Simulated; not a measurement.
# Geometry relaxation, with input and output: AlGaP$_{2}$

- system: AlGaP$_{2}$ (4 atoms in the cell)
- method: DFT PBE+D3(BJ), scalar-relativistic, plane waves, PAW, PAW set soft_1, no spin polarisation

The structure derives from a Materials Project entry. Figures and captions count atoms from 1; the log counts them from 0 in places.

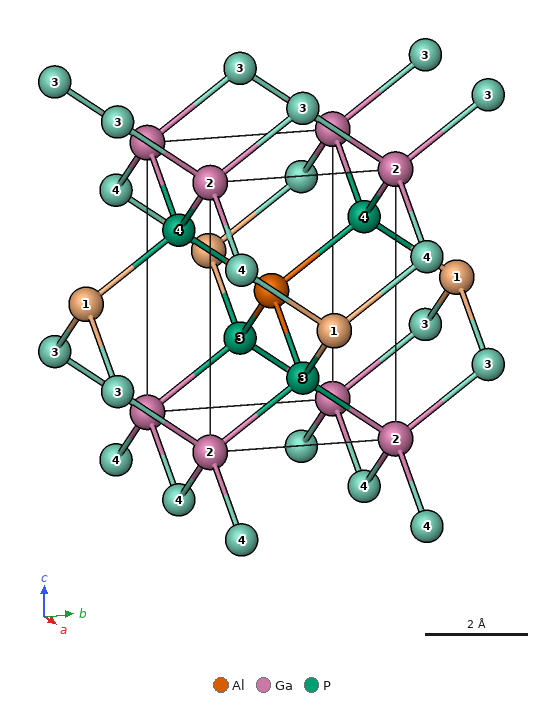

Figure 1. The input geometry (ball-and-stick view of the cell of the calculation, seen slightly off an axis; neighbours outside the cell are drawn fainter; atoms are numbered from 1 in the order of the input). An atom can appear more than once, as a periodic image. Near neighbours in the periodic cell (some may lie outside the picture): Al has 4 P at 2.36 Å; Ga has 4 P at 2.37 Å; P has 2 Al at 2.36 Å and 2 Ga at 2.37 Å.

Input:
```yaml
crystal:
  lattice:
    - [3.86549234, 0.0, 0.0]
    - [0.0, 3.86549234, 0.0]
    - [0.0, 0.0, 5.45560781]
  atoms:
    - { symbol: Al, position: [0.5, 0.5, 0.5] }
    - { symbol: Ga, position: [0.0, 0.0, 0.0] }
    - { symbol: P, position: [0.0, 0.5, 0.2503912] }
    - { symbol: P, position: [0.5, 0.0, 0.7496088] }
basis:
  ecutwfc: 420
kpoints:
  mp_grid: { grid: [8, 8, 6] }
hamiltonian:
  xc: pbe
  pseudopotentials: { kind: paw, paw: { folder: soft_1 } }
  dispersion: d3bj
scf:
  occupations: { method: gaussian, width: 0.02 }
output:
  forces: true
  stress: true
  eigenvalues: true
relax:
  adjacent_minimum: "off"
  f_tol: 0.005
  max_steps: 80
  cell: { stress_tol: 0.05 }
```

Run as:
```bash
dft run input.yaml --threads 1 --pin off --max-ram 3072MiB --backend cpu --events-out ev --progress --plain --runs-dir out
```

Log:
```
Engine: dft, x86_64-unknown-linux-gnu
Pseudopotentials: kind: paw
Pseudopotential: Al, paw, valence charge 3, recommended cutoff 420 eV (normal), [file]
Pseudopotential: Ga, paw, valence charge 13, recommended cutoff 420 eV (normal), [file]
Pseudopotential: P, paw, valence charge 5, recommended cutoff 420 eV (normal), [file]
Functional definition: PBE
  parameter kappa = 0.804
  parameter beta = 0.06672455060314922
  exchange = pbe_x(kappa = kappa, mu = beta*pi^2/3)
  correlation = pbe_c(beta = beta)
Crystal: 4 atoms, lattice volume = 81.518 Å³
Basis set: ecut = 420 eV, 1611 PW (Γ), exchange–correlation on 54×54×80 points (8 copies of the dense FFT grid, shifted against one another)
Bands: 17, of which v1, the nominal top of the filled ones, is band 13 counted from 1 (12 counted from 0)
Symmetry: 8 space group operations
Space group: P-4m2 (ITA 115), of the structure as read, at distance tolerance 4.3e-5 Å
k-points: 60 of 384 (time reversal used)
Non-local potential: Al, projectors of the file, l = 0: 2, l = 1: 2, l = 2: 1
Non-local potential: Ga, projectors of the file, l = 0: 2, l = 1: 2, l = 2: 3, l = 3: 1
Non-local potential: P, projectors of the file, l = 0: 2, l = 1: 2, l = 2: 1
PAW form: soft (Blöchl's): semilocal exchange-correlation on the pseudo side does not see the compensation charge
PAW one-centre angular grid: Al, 110 points (default); XC on 64 Gauss nodes
PAW one-centre angular grid: Ga, 590 points (default); XC on 64 Gauss nodes
PAW one-centre angular grid: P, 110 points (default); XC on 64 Gauss nodes
Initial density: superposition of atomic densities (chi_scale 0.1, normalization cell, long waves kept (reshape's long-wave potential 0.01 eV rms))
Initial wavefunctions: pseudopotential atomic-orbital guess
Functional: x = pbe(κ = 0.804, μ = 0.2195149727645171), c = pbe(β = 0.06672455060314922)
SCF iter   1: F=—  HF=-5835.658484 eV  |F-HF|=—  |Δ(HF+E_count)|=         —  Δρ=4.71e-2  dr2=1.75e0  ethr=3.10e-3  ⟨swp⟩=7.3  Hψ=6565  notcnv=0
preconditioner: auto → none  [insulator: Δε(μ)=2.066 eV  Ē_g=12.283 eV  σ=0.020 eV  W_gap=1.00  n_scr=14 (ndim 8)  ℏωp=21.0 eV  f_vac=0.000  D(μ)=0.00/eV (n_scr^D=0)  ε∞_Penn≈3.9]
SCF iter   2: F=—  HF=-5835.256779 eV  |F-HF|=—  |Δ(HF+E_count)|=   4.02e-1  Δρ=2.05e-2  dr2=2.11e-1  ethr=3.10e-3  ⟨swp⟩=2.9  Hψ=2269  notcnv=0
SCF iter   3: F=—  HF=-5835.234790 eV  |F-HF|=—  |Δ(HF+E_count)|=   2.20e-2  Δρ=5.95e-3  dr2=2.94e-2  ethr=8.11e-4  ⟨swp⟩=2.8  Hψ=1915  notcnv=0
SCF iter   4: F=—  HF=-5835.230989 eV  |F-HF|=—  |Δ(HF+E_count)|=   3.80e-3  Δρ=2.27e-3  dr2=7.67e-3  ethr=1.13e-4  ⟨swp⟩=3.0  Hψ=2254  notcnv=0
SCF iter   5: F=—  HF=-5835.228427 eV  |F-HF|=—  |Δ(HF+E_count)|=   2.56e-3  Δρ=4.93e-4  dr2=1.28e-4  ethr=2.95e-5  ⟨swp⟩=2.8  Hψ=2210  notcnv=0
SCF iter   6: F=—  HF=-5835.228460 eV  |F-HF|=—  |Δ(HF+E_count)|=   3.32e-5  Δρ=1.35e-4  dr2=1.70e-5  ethr=4.91e-7  ⟨swp⟩=2.0  Hψ=1816  notcnv=0
SCF iter   7: F=—  HF=-5835.228426 eV  |F-HF|=—  |Δ(HF+E_count)|=   3.49e-5  Δρ=3.74e-5  dr2=7.09e-7  ethr=6.55e-8  ⟨swp⟩=2.0  Hψ=1800  notcnv=0
SCF iter   8: F=-5835.228427 eV  HF=-5835.228427 eV  |F-HF|=7.89e-9  |Δ(HF+E_count)|=   9.91e-7  Δρ=6.87e-6  dr2=6.06e-8  ethr=3.85e-10  ⟨swp⟩=7.9  Hψ=5662  notcnv=0
SCF 1 converged in 8 iterations: F = -5835.228427 eV  dr2 = 6.06e-8
  greatest PAW one-centre occupation: 0.994 electrons in one spin orbital (limit 2), on the Ga atom at site 1 (counted from 0), in its partial waves of l = 2
relax step   1: F+E_penalty+E_count = -5835.22842654 eV  Δ(F+E_penalty+E_count) = +0.000e0 eV  max|allowed force component| = 5.581e-2 eV/Å  Δτ_max = 0.0000 Å  P = -0.603 GPa  Ω = 81.518 Å³  (8 SCF iters, dr2 threshold 1.00e-7 eV, accepted)
Crystal: 4 atoms, lattice volume = 81.090 Å³
Basis set: ecut = 420 eV, 1587 PW (Γ), exchange–correlation on 54×54×80 points (8 copies of the dense FFT grid, shifted against one another)
Initial density: handed on by an earlier stage of this run
Initial wavefunctions: those handed on with the density
iter 1 solved again at ethr=6.36e-7 eV; its pass at ethr=3.10e-3 eV (dr2=1.65e-4 eV) is discarded
SCF iter   1: F=—  HF=-5835.229784 eV  |F-HF|=—  |Δ(HF+E_count)|=         —  Δρ=3.66e-4  dr2=1.82e-4  ethr=6.36e-7  ⟨swp⟩=3.0  Hψ=7049  notcnv=0
preconditioner: auto → none  [insulator: Δε(μ)=1.616 eV  Ē_g=12.268 eV  σ=0.020 eV  W_gap=1.00  n_scr=14 (ndim 8)  ℏωp=21.0 eV  f_vac=0.000  D(μ)=0.00/eV (n_scr^D=0)  ε∞_Penn≈3.9]
SCF iter   2: F=—  HF=-5835.229710 eV  |F-HF|=—  |Δ(HF+E_count)|=   7.34e-5  Δρ=1.46e-4  dr2=4.07e-5  ethr=6.36e-7  ⟨swp⟩=2.0  Hψ=1378  notcnv=0
SCF iter   3: F=—  HF=-5835.229703 eV  |F-HF|=—  |Δ(HF+E_count)|=   7.50e-6  Δρ=8.18e-5  dr2=7.14e-6  ethr=1.56e-7  ⟨swp⟩=2.3  Hψ=1493  notcnv=0
SCF iter   4: F=—  HF=-5835.229702 eV  |F-HF|=—  |Δ(HF+E_count)|=   7.72e-7  Δρ=3.90e-5  dr2=1.40e-6  ethr=2.75e-8  ⟨swp⟩=2.5  Hψ=1757  notcnv=0
SCF iter   5: F=-5835.229702 eV  HF=-5835.229702 eV  |F-HF|=5.47e-9  |Δ(HF+E_count)|=   1.18e-7  Δρ=1.02e-5  dr2=8.72e-8  ethr=1.54e-9  ⟨swp⟩=6.5  Hψ=5021  notcnv=0
SCF 2 converged in 5 iterations: F = -5835.229702 eV  dr2 = 8.72e-8
relax step   2: F+E_penalty+E_count = -5835.22970199 eV  Δ(F+E_penalty+E_count) = -1.275e-3 eV  max|allowed force component| = 4.230e-3 eV/Å  Δτ_max = 0.0033 Å  P = -0.151 GPa  Ω = 81.090 Å³  energy of the carried Pulay correction = +5.713e-5 eV  (5 SCF iters, dr2 threshold 4.00e-7 eV, accepted)
Crystal: 4 atoms, lattice volume = 80.942 Å³
Basis set: ecut = 420 eV, 1555 PW (Γ), exchange–correlation on 54×54×80 points (8 copies of the dense FFT grid, shifted against one another)
iter 1 solved again at ethr=5.65e-8 eV; its pass at ethr=3.10e-3 eV (dr2=1.47e-5 eV) is discarded
SCF iter   1: F=—  HF=-5835.229828 eV  |F-HF|=—  |Δ(HF+E_count)|=         —  Δρ=1.10e-4  dr2=1.58e-5  ethr=5.65e-8  ⟨swp⟩=2.7  Hψ=6755  notcnv=0
preconditioner: auto → none  [insulator: Δε(μ)=1.612 eV  Ē_g=12.275 eV  σ=0.020 eV  W_gap=1.00  n_scr=14 (ndim 8)  ℏωp=21.0 eV  f_vac=0.000  D(μ)=0.00/eV (n_scr^D=0)  ε∞_Penn≈3.9]
SCF iter   2: F=—  HF=-5835.229791 eV  |F-HF|=—  |Δ(HF+E_count)|=   3.67e-5  Δρ=4.31e-5  dr2=2.53e-6  ethr=5.65e-8  ⟨swp⟩=2.0  Hψ=1398  notcnv=0
SCF iter   3: F=—  HF=-5835.229791 eV  |F-HF|=—  |Δ(HF+E_count)|=   1.60e-7  Δρ=2.21e-5  dr2=7.39e-7  ethr=9.71e-9  ⟨swp⟩=3.0  Hψ=1857  notcnv=0
SCF iter   4: F=-5835.229791 eV  HF=-5835.229791 eV  |F-HF|=8.82e-11  |Δ(HF+E_count)|=   9.70e-8  Δρ=5.80e-6  dr2=3.61e-8  ethr=2.59e-10  ⟨swp⟩=4.9  Hψ=5420  notcnv=0
SCF 3 converged in 4 iterations: F = -5835.229791 eV  dr2 = 3.61e-8
relax step   3: F+E_penalty+E_count = -5835.22979063 eV  Δ(F+E_penalty+E_count) = -8.864e-5 eV  max|allowed force component| = 1.226e-3 eV/Å  Δτ_max = 0.0002 Å  P = +0.006 GPa  Ω = 80.942 Å³  energy of the carried Pulay correction = +7.690e-5 eV  (4 SCF iters, dr2 threshold 6.75e-8 eV, accepted)
Initial wavefunctions: pseudopotential atomic-orbital guess (no wavefunctions were taken with the density)
iter 1 solved again at ethr=5.45e-7 eV; its pass at ethr=3.10e-3 eV (dr2=1.42e-4 eV) is discarded
SCF iter   1: F=—  HF=-5835.229746 eV  |F-HF|=—  |Δ(HF+E_count)|=         —  Δρ=7.35e-6  dr2=3.80e-8  ethr=5.45e-7  ⟨swp⟩=4.0  Hψ=10119  notcnv=0
eigensolver tolerance schedule: the retry pair's looser diagonalisation over-reported the residual by 3732.17 of it (diagonalisation noise at 1.91 of the residual, at the tolerance the schedule requests for it); recorded, not acted on — ethr = c·dr2/N_el stays at c = 1.0e-1
SCF iter   2: F=—  HF=-5835.229714 eV  |F-HF|=—  |Δ(HF+E_count)|=   3.21e-5  Δρ=7.97e-6  dr2=3.16e-8  ethr=1.46e-10  ⟨swp⟩=2.9  Hψ=2102  notcnv=0
SCF iter   3: F=—  HF=-5835.229714 eV  |F-HF|=—  |Δ(HF+E_count)|=   4.98e-9  Δρ=2.26e-6  dr2=6.88e-9  ethr=1.22e-10  ⟨swp⟩=2.0  Hψ=1798  notcnv=0
SCF iter   4: F=—  HF=-5835.229714 eV  |F-HF|=—  |Δ(HF+E_count)|=  7.89e-10  Δρ=5.18e-7  dr2=7.32e-10  ethr=2.65e-11  ⟨swp⟩=2.0  Hψ=1784  notcnv=0
SCF iter   5: F=-5835.229714 eV  HF=-5835.229714 eV  |F-HF|=1.36e-11  |Δ(HF+E_count)|=  1.86e-10  Δρ=1.42e-7  dr2=1.71e-11  ethr=1.00e-12  ⟨swp⟩=5.2  Hψ=5619  notcnv=0
SCF 4 converged in 5 iterations: F = -5835.229714 eV  dr2 = 1.71e-11
relax step   4: F+E_penalty+E_count = -5835.22971363 eV  Δ(F+E_penalty+E_count) = +7.699e-5 eV  max|allowed force component| = 1.264e-3 eV/Å  Δτ_max = 0.0000 Å  P = +0.005 GPa  Ω = 80.942 Å³  stress off target by 8.63e-3 GPa  SCF on the basis re-selected at this cell (its energy is not comparable with the rows above)  (5 SCF iters)
```

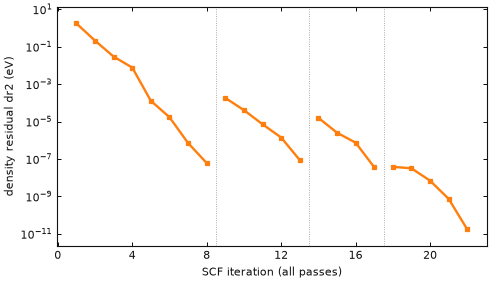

Figure 2. Convergence of the self-consistent field: density residual dr2 against the SCF iteration. The dotted lines part the SCF passes of the relaxation: geometry steps, rejected trials and re-solves on a re-selected basis. The passes take 8, 5, 4 and 5 iterations.

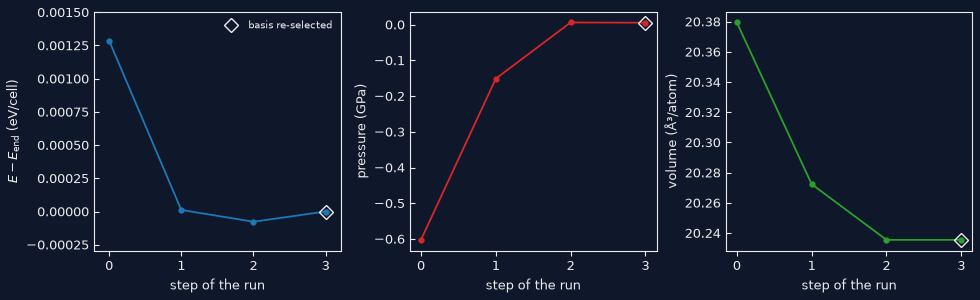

Figure 3. Progress of the relaxation, step by step (the first geometry is step 0 here and step 1 in the log). After 2 geometry steps the energy has fallen by 1.4 meV per cell of the calculation. Largest force component: 0.056 eV/Å at the start, 0.0013 eV/Å at the end. The pressure goes from −0.60 to 0.01 GPa. The atoms keep their places relative to the cell (all moves are under 0.005 Å). Cell: a = b 3.865 → 3.856 Å (−0.3 %), c 5.456 → 5.445 Å (−0.2 %). Volume −0.7 %. Among the contacts that change: Al1–P3 2.364 → 2.357 Å. The space group stays P-4m2 (No. 115). A last SCF at the same geometry on a re-selected plane-wave basis shifts the energy by +0.1 meV per cell of the calculation. (Atoms are counted from 1 in the order of the input.)

```
basis re-selected at this cell: Δ(F+E_penalty+E_count) = +7.699e-5 eV, ΔP = -0.001 GPa vs the last step (what re-selecting the basis moved, of the pressure what is left beyond the Pulay correction that the steps carried, after the strain that the cell walked since its last selection, with what the two solves' SCF thresholds leave and, on support functions, any second-order correction that the steps lacked; it is no measure of the basis error at this ecutwfc). This SCF's stress stands 8.63e-3 GPa from its target on what of the cell is left free (relax.cell.stress_tol is 5.00e-2 GPa) and its largest allowed force component is 1.26e-3 eV/Å (relax.f_tol is 5.00e-3 eV/Å): within both
SCF converged after 5 iterations
Free energy (F): -5835.229714 eV
Harris-Foulkes:  -5835.229714 eV  (|F-HF|=1.36e-11)
Internal energy: -5835.229714 eV  (E = F + TS)
E sigma→0 (E₀):  -5835.229714 eV
Fermi energy:    6.879441 eV
--- Per-component energies (eV) ---
  E_band       = -61.260018
  E_kinetic    = 273.258263
  E_local      = -2050.642532  (includes V_loc(G=0)·N_el)
  E_nonlocal   = -17.278990
  E_hartree    = 1184.260777
  E_xc         = -247.385520
  E_vxc        = -207.875737  (∫ρ·V_xc dr)
  E_paw        = -3578.161668  (= ΣΔE_a)
  E_vpaw       = -427.242269  (= ΣTr[D̂ρ^β])
  E_aug_tail   = -0.000200  (compensation charges beyond the density's cutoff)
  E_ewald      = -1398.026647
  E_disp       = -1.253198  (pairwise vdW)
  E_smearing   = -0.000000  (= −TS)
  E_closure    = 0.000000  (closes the sum)
  Σ components = -5835.229714   (vs F -5835.229714, Δ=0.00e0)
--- Forces (eV/Å), atoms counted from 1 ---
  atom   1  Al     0.00000000     0.00000000     0.00000000
  atom   2  Ga     0.00000000     0.00000000     0.00000000
  atom   3  P      0.00000000     0.00000000     0.00126414
  atom   4  P      0.00000000     0.00000000    -0.00126414
  max |Σ_I F_I| component: 1.39e-17 eV/Å
--- Stress (GPa, compression-positive) ---
        0.003916       0.000000       0.000000
        0.000000       0.003916       0.000000
        0.000000       0.000000       0.008633
  P = ⅓ Tr σ = 0.0055 GPa (0.055 kbar)
--- Band table (eV; the first three rows and the last of 60) ---
  k-point 0: bands = ["-8.3035", "-8.2144", "-8.2144", "-8.1665", "-8.1363", "-5.9432", "-3.2675", "0.0506", "3.6743", "3.6743", "6.0214", "6.0736", "6.0736", "7.7574", "7.9451", "8.9532", "10.3034"]
  k-point 1: bands = ["-8.3048", "-8.2145", "-8.2145", "-8.1661", "-8.1362", "-5.8340", "-3.6049", "0.5061", "3.7792", "3.7792", "5.3646", "5.8000", "5.8000", "7.7268", "8.3983", "9.4960", "9.9997"]
  k-point 2: bands = ["-8.3074", "-8.2148", "-8.2148", "-8.1652", "-8.1362", "-5.5187", "-4.2707", "1.5138", "4.0842", "4.0842", "4.1664", "5.2147", "5.2147", "8.0090", "9.0983", "9.3035", "10.3692"]
  k-point 59: bands = ["-8.2766", "-8.2766", "-8.1809", "-8.1673", "-8.1404", "-3.2012", "-3.2012", "-0.2089", "0.8902", "2.5878", "2.8103", "2.9569", "2.9569", "10.5697", "10.5697", "11.2054", "11.8111"]
--- Relaxed structure (3 steps of the walk, 3 accepted, 1 SCFs on fresh bases) ---
  F+E_penalty+E_count = -5835.22971363 eV   max|allowed force component| = 1.264e-3 eV/Å   (the final SCF, on the basis selected at the relaxed cell)
  cell:  # Å, volume = 80.9420 Å³
    - [3.855707130024686, 2.146204281085863e-35, 0.0]
    - [2.146204281085863e-35, 3.855707130024686, 0.0]
    - [0.0, 0.0, 5.444597621485003]
  atoms:
    - { symbol: Al, position: [0.49999999999999994, 0.49999999999999994, 0.49999999999999994] }
    - { symbol: Ga, position: [-4.733248151173089e-34, 0.0, 1.2420730767365044e-21] }
    - { symbol: P, position: [-3.736774856189281e-34, 0.49999999999999994, 0.2510359334453821] }
    - { symbol: P, position: [0.49999999999999994, 3.3409558876152446e-52, 0.7489640665546178] }
```

Trajectory as extended XYZ (Å, eV, eV/Å), 4 frames, from step=1 to step=4:
```
4
Lattice="3.8655 0.0000 0.0000 0.0000 3.8655 0.0000 0.0000 0.0000 5.4556" Properties=species:S:1:pos:R:3:forces:R:3 step=1 energy=-5835.22843 pressure_GPa=-0.60
Al    1.9327    1.9327    2.7278    0.0000   0.0000   0.0000
Ga    0.0000    0.0000    0.0000    0.0000   0.0000   0.0000
P     0.0000    1.9327    1.3660    0.0000   0.0000   0.0558
P     1.9327    0.0000    4.0896    0.0000   0.0000  -0.0558
4
Lattice="3.8576 0.0000 0.0000 0.0000 3.8576 0.0000 0.0000 0.0000 5.4493" Properties=species:S:1:pos:R:3:forces:R:3 step=2 energy=-5835.22970 pressure_GPa=-0.15
Al    1.9288    1.9288    2.7246    0.0000   0.0000   0.0000
Ga    0.0000    0.0000    0.0000    0.0000   0.0000   0.0000
P     0.0000    1.9288    1.3678    0.0000   0.0000   0.0042
P     1.9288    0.0000    4.0815    0.0000   0.0000  -0.0042
4
Lattice="3.8557 0.0000 0.0000 0.0000 3.8557 0.0000 0.0000 0.0000 5.4446" Properties=species:S:1:pos:R:3:forces:R:3 step=3 energy=-5835.22979 pressure_GPa=0.01
Al    1.9279    1.9279    2.7223    0.0000   0.0000   0.0000
Ga    0.0000    0.0000    0.0000    0.0000   0.0000   0.0000
P     0.0000    1.9279    1.3668    0.0000   0.0000   0.0012
P     1.9279    0.0000    4.0778    0.0000   0.0000  -0.0012
4
Lattice="3.8557 0.0000 0.0000 0.0000 3.8557 0.0000 0.0000 0.0000 5.4446" Properties=species:S:1:pos:R:3:forces:R:3 step=4 energy=-5835.22971 pressure_GPa=0.01
Al    1.9279    1.9279    2.7223    0.0000   0.0000   0.0000
Ga    0.0000    0.0000    0.0000    0.0000   0.0000   0.0000
P     0.0000    1.9279    1.3668    0.0000   0.0000   0.0013
P     1.9279    0.0000    4.0778    0.0000   0.0000  -0.0013
```

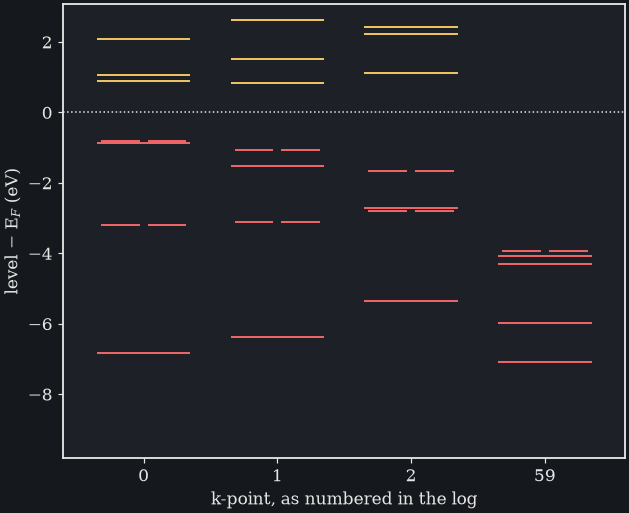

Figure 4. Kohn–Sham levels near the Fermi level (dotted) at the few k-points that the log prints; levels within 0.02 eV of each other stand side by side. Among these points the highest filled and lowest empty levels are 1.65 eV apart; the gap on the full mesh, 1.61 eV, has an edge at a point that isn't printed.

Results in brief:

| quantity | value |
| --- | --- |
| outcome | converged |
| space group (tolerance 0.01 Å) | P-4m2 (115) |
| electrons treated | 26 |
| free energy | −5835.2297 eV |
| Fermi energy | 6.879 eV |
| gap on the k-point mesh | 1.61 eV |
| pressure | 0.01 GPa |
| final volume | 80.94 Å³ |
| largest force (length of the vector) at the end | 0.001 eV/Å |
| final cell | a = 3.856 Å, b = 3.856 Å, c = 5.445 Å, α = 90.00°, β = 90.00°, γ = 90.00° |
| hardware | 1 thread of AMD EPYC (Zen 5), 32 GiB of memory available, shared host |
| wall time | 13 s |
| peak memory | 0.46 GiB |
